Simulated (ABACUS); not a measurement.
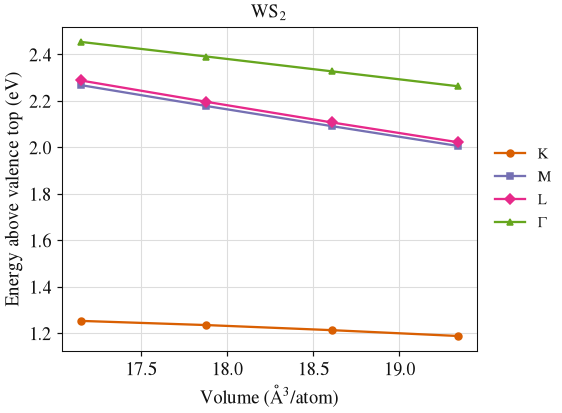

Lowest conduction level at each named k point, counted from the valence-band top at Γ.

System: WS$_{2}$, space group P6_3/mmc, 6 atoms in the cell. The cell is scaled at fixed shape and fractional positions. At 18.61 Å³/atom, a = 3.201 Å, c = 12.583 Å (hexagonal axes). Method: r2SCAN, SG15 ONCV 1.2 PBE, no spin polarisation, no spin-orbit coupling, 6×6×2 k mesh, 1170 eV cutoff, Fermi-Dirac smearing of 0.05 eV (ABACUS 3.10.1).

How does each level move from 17.15 Å³/atom to 19.34 Å³/atom?

Answer. K falls by 0.06 eV, M falls by 0.26 eV, L falls by 0.27 eV and Γ falls by 0.19 eV.

What are the deformation potentials dE/d ln V?

Answer. Straight lines against ln V have slopes of −0.5 eV at K, −2.2 eV at M, −2.2 eV at L and −1.6 eV at Γ.

Which of these conduction levels is lowest, and does that change?

Answer. The lowest is the one at K, over the whole range.

The values:
```
       volume  K (eV)  M (eV)  L (eV)  Γ (eV)
17.15 Å³/atom    1.25    2.27    2.29    2.45
17.88 Å³/atom    1.24    2.18    2.20    2.39
18.61 Å³/atom    1.21    2.09    2.11    2.33
19.34 Å³/atom    1.19    2.01    2.02    2.26
```

The smallest gap over all k points computed is 1.10, 1.13, 1.15 and 1.17 eV in turn; it lies up to 0.15 eV under the lowest value plotted. The potentials were made for another functional. Spin-orbit coupling is left out, which matters for W. LDA, GGA and most meta-GGA functionals understate gaps.

Time and hardware: 4 timed runs behind this (r2SCAN equation of state; inputs of 6 atoms) took 70 s to 2.9 min of wall time each, on 4 MPI ranks of AMD EPYC 9R45 (Zen 5). The hosts were shared, so the times are rough.
